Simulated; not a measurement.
# Single-point calculation, with input and output: Al₂Ru

The run: single-point calculation of Al₂Ru (Fddd, 6 atoms in the cell). Method and program: DFT PBEsol, scalar-relativistic, plane waves, PAW, no spin polarisation.

The structure derives from a Materials Project entry. It belongs to a series of runs on one base structure; here: mixing beta: 0.6.

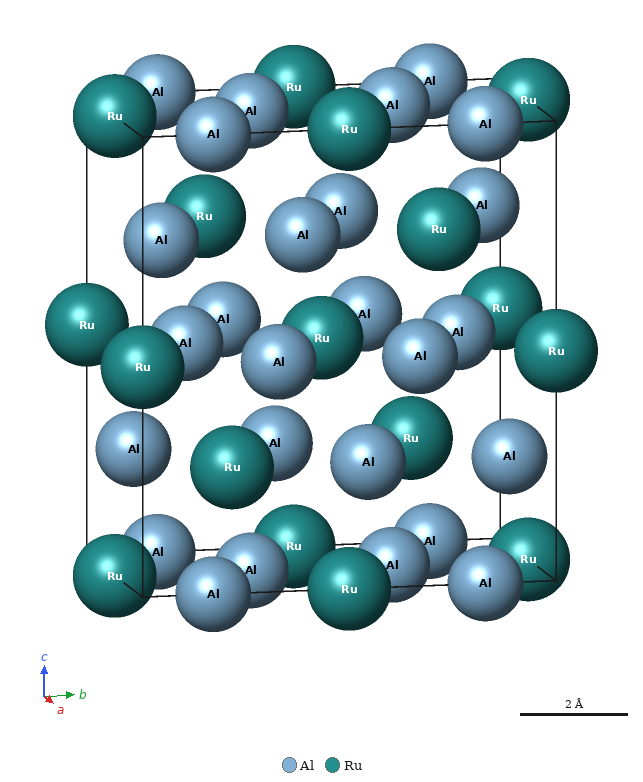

Figure 1. The structure (spheres-only view of the cell 4 times as large as that of the calculation, set on its symmetry axes, seen slightly off an axis). An atom can appear more than once, as a periodic image.

### Summary

```csv
quantity,value
outcome,converged
space group (tolerance 0.01 Å),Fddd (70)
electrons treated,44
free energy,−13735.3198 eV
Fermi energy,14.122 eV
gap on the k-point mesh,0.08 eV
pressure,−0.53 GPa
largest force (length of the vector),0.015 eV/Å
hardware,"1 thread of Intel Xeon @ 2.70GHz, 189 GiB of memory available, shared host"
wall time,28 s
peak memory,0.56 GiB
```

### Input
```yaml
crystal:
  lattice:
    - [0.0, 3.9898374997, 4.3915250777]
    - [2.3524746913, 0.0, 4.3915250777]
    - [2.3524746913, 3.9898374997, 0.0]
  atoms:
    - { symbol: Al, position: [0.07906103, 0.42093897, 0.07906103] }
    - { symbol: Al, position: [0.42093897, 0.07906103, 0.42093897] }
    - { symbol: Al, position: [0.17093897, 0.82906103, 0.17093897] }
    - { symbol: Al, position: [0.82906103, 0.17093897, 0.82906103] }
    - { symbol: Ru, position: [0.75, 0.75, 0.75] }
    - { symbol: Ru, position: [0.5, 0.5, 0.5] }
basis:
  ecutwfc: 420
kpoints:
  mp_grid: { grid: [10, 10, 10] }
hamiltonian:
  xc: pbesol
scf:
  occupations: { method: gaussian, width: 0.01 }
  mixing: { beta: 0.6 }
  max_iter: 120
  lower_state_search: "off"
  initial_density: { chi_scale: 0, normalization: atom }
output:
  forces: true
  stress: true
  eigenvalues: true
```

Launch command:
```bash
dft run input.yaml --threads 1 --pin off --max-ram 2560MiB --backend cpu --events-out ev --progress --plain --runs-dir out
```

### Output
```
Engine: dft, x86_64-unknown-linux-gnu
Pseudopotentials: kind: paw
Pseudopotential: Al, paw, valence charge 3, recommended cutoff 420 eV (normal), Al.paw
Pseudopotential: Ru, paw, valence charge 16, recommended cutoff 420 eV (normal), Ru.paw
Functional definition: PBEsol
  exchange = pbesol_x
  correlation = pbesol_c
Crystal: 6 atoms, lattice volume = 82.438 Å³
Basis set: ecut = 420 eV, 1625 PW (Γ), exchange–correlation on 80×72×64 points (8 copies of the dense FFT grid, shifted against one another)
Bands: 28, of which v1, the nominal top of the filled ones, is band 22 counted from 1 (21 counted from 0)
Symmetry: 8 space group operations
Space group: Fddd (ITA 70), of the structure as read, at distance tolerance 4.4e-5 Å
k-points: 171 of 1000
Non-local potential: Al, projectors of the file, l = 0: 2, l = 1: 2, l = 2: 1
Non-local potential: Ru, projectors of the file, l = 0: 3, l = 1: 2, l = 2: 2, l = 3: 1
PAW form: soft (Blöchl's): semilocal exchange-correlation on the pseudo side does not see the compensation charge
PAW frozen core: Al, regenerated for the run's functional, and the local potential with it (the file was generated under x = pbe(κ = 0.804, μ = 0.2195149727645171), c = pbe(β = 0.06672455060314922))
PAW frozen core: Ru, regenerated for the run's functional, and the local potential with it (the file was generated under x = pbe(κ = 0.804, μ = 0.2195149727645171), c = pbe(β = 0.06672455060314922))
PAW one-centre angular grid: Al, 110 points (default); XC on 64 Gauss nodes
PAW one-centre angular grid: Ru, 590 points (default); XC on 64 Gauss nodes
Initial density: superposition of atomic densities (neutral atoms: chi_scale 0, normalization atom)
Initial wavefunctions: pseudopotential atomic-orbital guess
Functional: x = pbesol(κ = 0.804, μ = 0.12345679012345678), c = pbesol(β = 0.046)
SCF iter   1: F=—  HF=-13737.231526 eV  |F-HF|=—  |Δ(HF+E_count)|=         —  Δρ=9.50e-2  dr2=8.87e0  ethr=3.10e-3  ⟨swp⟩=7.1  Hψ=22389  notcnv=0
preconditioner: auto → none  [insulator: Δε(μ)=1.024 eV  Ē_g=6.632 eV  σ=0.010 eV  W_gap=1.00  n_scr=16 (ndim 8)  ℏωp=21.6 eV  f_vac=0.000  D(μ)=0.00/eV (n_scr^D=0)  ε∞_Penn≈11.6]
SCF iter   2: F=—  HF=-13741.898008 eV  |F-HF|=—  |Δ(HF+E_count)|=    4.67e0  Δρ=1.69e-1  dr2=3.98e1  ethr=3.10e-3  ⟨swp⟩=4.0  Hψ=13898  notcnv=0  defer=258  recentre
SCF iter   3: F=—  HF=-13735.621173 eV  |F-HF|=—  |Δ(HF+E_count)|=    6.28e0  Δρ=3.60e-2  dr2=1.07e0  ethr=3.10e-3  ⟨swp⟩=3.3  Hψ=12022  notcnv=0  defer=245
SCF iter   4: F=—  HF=-13735.323113 eV  |F-HF|=—  |Δ(HF+E_count)|=   2.98e-1  Δρ=3.92e-3  dr2=9.18e-3  ethr=2.42e-3  ⟨swp⟩=2.2  Hψ=8624  notcnv=0  defer=251
SCF iter   5: F=—  HF=-13735.319998 eV  |F-HF|=—  |Δ(HF+E_count)|=   3.11e-3  Δρ=6.36e-4  dr2=2.24e-4  ethr=2.09e-5  ⟨swp⟩=2.0  Hψ=9068  notcnv=0  defer=80
automatic band count: iteration 5 solves 27 bands in place of 28: the levels show a gap, and the empty bands left out lie too high to hold charge; the band table lists the bands solved (type scf.n_extra_bands for more)
SCF iter   6: F=—  HF=-13735.319851 eV  |F-HF|=—  |Δ(HF+E_count)|=   1.47e-4  Δρ=9.95e-5  dr2=4.51e-6  ethr=5.10e-7  ⟨swp⟩=2.0  Hψ=6935  notcnv=0  defer=80
SCF iter   7: F=—  HF=-13735.319826 eV  |F-HF|=—  |Δ(HF+E_count)|=   2.49e-5  Δρ=1.01e-5  dr2=3.88e-8  ethr=2.27e-10  ⟨swp⟩=5.5  Hψ=21789  notcnv=0
SCF iter   8: F=-13735.319826 eV  HF=-13735.319826 eV  |F-HF|=7.02e-10  |Δ(HF+E_count)|=   1.13e-8  Δρ=1.19e-6  dr2=1.14e-9  ethr=8.82e-11  ⟨swp⟩=2.0  Hψ=15880  notcnv=0
SCF 1 converged in 8 iterations: F = -13735.319826 eV  dr2 = 1.14e-9
  greatest PAW one-centre occupation: 0.999 electrons in one spin orbital (limit 2), on the Ru atom at site 5 (counted from 0), in its partial waves of l = 0
```

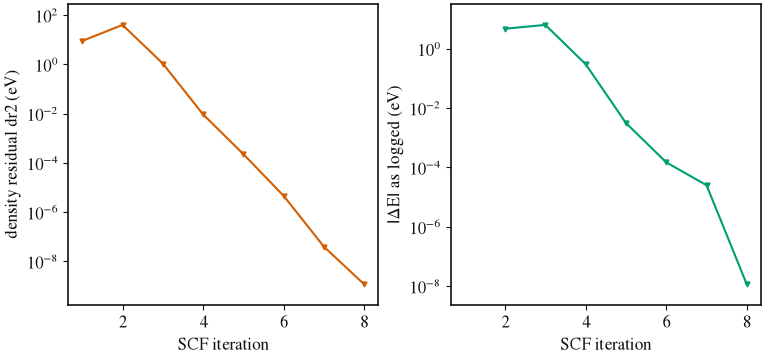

Figure 2. Convergence of the self-consistent field: density residual dr2 and size of the energy change against the SCF iteration. The residual comes down, with one marked jump up, by a factor of about 4, at step 2.

```
SCF converged after 8 iterations
Free energy (F): -13735.319826 eV
Harris-Foulkes:  -13735.319826 eV  (|F-HF|=7.02e-10)
Internal energy: -13735.319826 eV  (E = F + TS)
E sigma→0 (E₀):  -13735.319826 eV
Fermi energy:    14.122241 eV
--- Per-component energies (eV) ---
  E_band       = -290.505720
  E_kinetic    = 1133.434099
  E_local      = -4206.614748  (includes V_loc(G=0)·N_el)
  E_nonlocal   = 732.894824
  E_hartree    = 1556.384999
  E_xc         = -542.023587
  E_vxc        = -601.047257  (∫ρ·V_xc dr)
  E_paw        = -8620.070341  (= ΣΔE_a)
  E_vpaw       = -461.940194  (= ΣTr[D̂ρ^β])
  E_aug_tail   = -0.000401  (compensation charges beyond the density's cutoff)
  E_ewald      = -3789.907819
  E_core_change = 0.583148  (= ΣΔE_core)
  E_smearing   = -0.000000  (= −TS)
  E_closure    = -0.000000  (closes the sum)
  Σ components = -13735.319826   (vs F -13735.319826, Δ=0.00e0)
--- Forces (eV/Å), atoms counted from 1 ---
  atom   1  Al     0.00000000    -0.01498544     0.00000000
  atom   2  Al     0.00000000     0.01498544     0.00000000
  atom   3  Al     0.00000000     0.01498544     0.00000000
  atom   4  Al     0.00000000    -0.01498544     0.00000000
  atom   5  Ru     0.00000000     0.00000000     0.00000000
  atom   6  Ru     0.00000000     0.00000000     0.00000000
  max |Σ_I F_I| component: 0.00e0 eV/Å
--- Stress (GPa, compression-positive) ---
       -0.523725       0.000000       0.000000
        0.000000      -0.361391       0.000000
        0.000000       0.000000      -0.698183
  P = ⅓ Tr σ = -0.5278 GPa (-5.278 kbar)
--- Band table (eV; the first three rows and the last of 171) ---
  k-point 0: bands = ["-58.4138", "-58.4011", "-28.5735", "-28.4894", "-28.4874", "-28.4382", "-28.4267", "-28.4217", "3.0375", "7.8520", "9.4152", "9.4623", "9.9500", "10.4286", "10.6242", "10.6542", "10.7997", "11.1254", "12.0760", "12.8364", "12.8626", "14.0821", "15.7526", "16.3687", "16.4312", "16.6756", "16.8593"]
  k-point 1: bands = ["-58.4135", "-58.4013", "-28.5725", "-28.4962", "-28.4818", "-28.4386", "-28.4268", "-28.4217", "3.1558", "7.8558", "9.0411", "9.4822", "9.6910", "10.6098", "10.6602", "10.8234", "10.9891", "11.1846", "11.9893", "12.7643", "12.8691", "13.5792", "15.6496", "15.8338", "16.3621", "16.5951", "16.8539"]
  k-point 2: bands = ["-58.4129", "-58.4020", "-28.5696", "-28.5043", "-28.4770", "-28.4392", "-28.4272", "-28.4214", "3.5057", "7.8186", "8.4356", "9.2335", "9.6863", "10.5142", "10.6154", "10.9973", "11.1791", "11.6788", "11.9219", "12.5110", "12.7235", "12.9401", "14.9711", "15.7042", "16.2214", "16.3229", "17.3574"]
  k-point 170: bands = ["-58.4074", "-58.4074", "-28.5319", "-28.5319", "-28.4720", "-28.4720", "-28.4163", "-28.4163", "4.9660", "4.9660", "8.8993", "8.8993", "10.3393", "10.3393", "10.5881", "10.5881", "11.7459", "11.7459", "12.4936", "12.4936", "12.7348", "12.7348", "16.3325", "16.3325", "16.5506", "16.5506", "17.7101"]
```

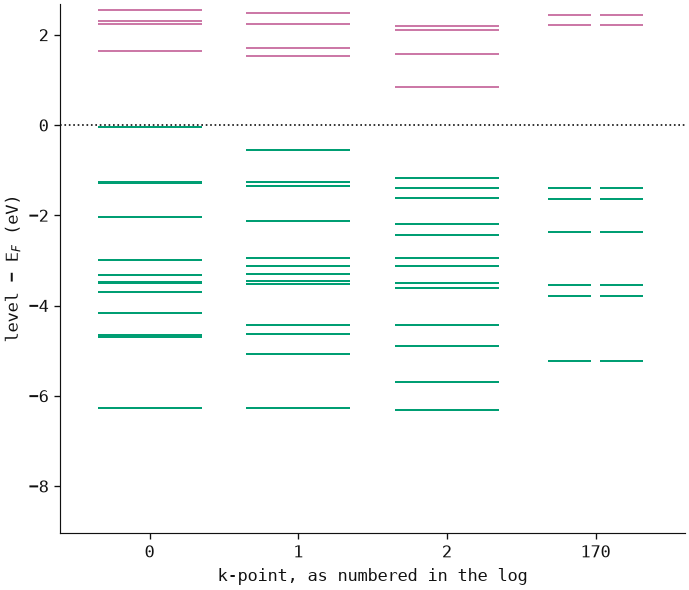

Figure 3. Kohn–Sham levels near the Fermi level (dotted) at the few k-points that the log prints; levels within 0.02 eV of each other stand side by side. Among these points the highest filled and lowest empty levels are 0.89 eV apart; the gap on the full mesh, 0.08 eV, has an edge at a point that isn't printed.
